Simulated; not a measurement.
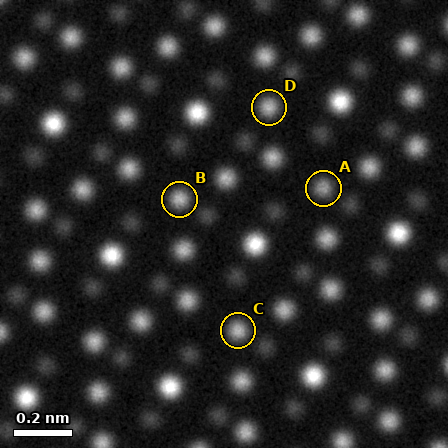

Z-contrast image of Co₃O₄ (Fd-3m, No. 227) along [110]. Simulated incoherent Z contrast: every atom adds Z^1.7 spread by a probe of 0.51 Å full width; channelling and multiple scattering are left out. The probe carries 15 % of its weight in a tail 2.5 times as wide. The display is stretched by a gamma of 0.65; percentages refer to the linear signal. Shot noise was added.

The sample is 4 repeats (23.1 Å) thick. One point defect was put into the perfect crystal, without relaxing the atoms around it. Brightness is counted from the darkest point of the image. Host structure: the geometry given to an electronic-structure calculation, possibly off equilibrium.

**Which ringed column holds the defect, and does it scatter more or less than its equals?**

A; it scatters less. The column holds 4 atoms (Co) through the sample, and one Co atom is missing, so its peak drops to about 75 % of that of its equals.

The run behind this (14 atoms in its input) took 9.2 s on 2 threads of Arm Neoverse V1, with a peak memory of 0.5 GiB. The host was shared, so the time is rough. The program was a development build.
